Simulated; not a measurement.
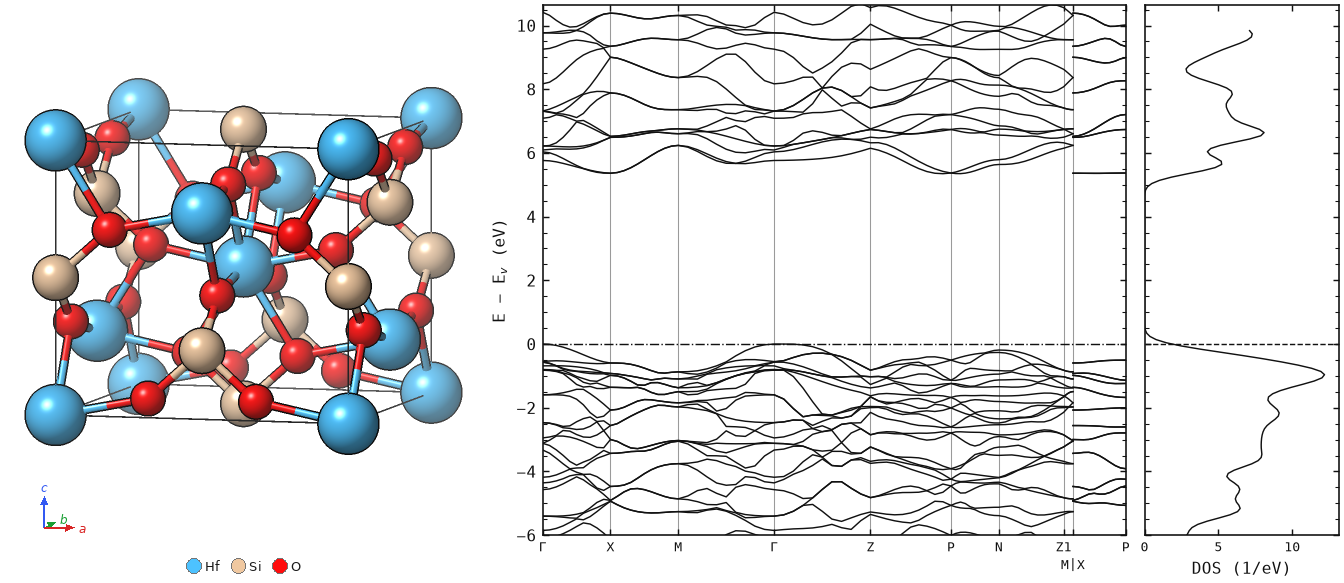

Band structure and density of states, beside the structure. Energies are counted from the top of the valence band. The DOS curve is built from the levels of the k mesh with Gaussians 0.55 eV wide, which also blur the band edges; ripples of that width can come from the mesh.

Calculation on HfSiO4, space group I4_1/amd, 12 atoms in the primitive cell; a = 6.572 Å, c = 5.963 Å (tetragonal axes).

Method: PBEsol, built-in PAW, no spin polarisation, no spin-orbit coupling, 6×6×6 k mesh, 420 eV cutoff, Fermi-Dirac smearing of 0.05 eV.

> Read off the fundamental gap and say whether it is direct.

An insulator. The gap along this path is 5.35 eV and indirect, from the valence-band top at Γ to the conduction-band bottom between Z and P; the smallest direct gap is 5.74 eV, between P and N. At X the lowest conduction band lies only 0.02 eV higher.

> What are the direct gaps at X, M and P?

The direct gaps are 5.96 eV at X, 7.11 eV at M and 5.87 eV at P.

Spin-orbit coupling is left out, which matters for Hf. The PAW data sets were made with another functional. LDA, GGA and most meta-GGA functionals understate gaps. In reduced coordinates of the cell that was run, X is (0, 0, 0.5), M is (−0.5, 0.5, 0.5), Z is (0.456, 0.456, −0.456), P is (0.25, 0.25, 0.25), N is (0, 0.5, 0) and Z1 is (−0.456, 0.544, 0.456).

Run time: the PBEsol band structure behind this (12 atoms in its input) took 22 s (wall time) on 4 threads of Arm Neoverse V1, with a peak memory of 0.83 GiB. Launch command: `dft run input.yaml --threads 4 --pin off --max-ram 11264MiB --backend cpu --events-out ev --progress --plain --runs-dir out`. The host was shared, so the time is rough. The program was a development build.
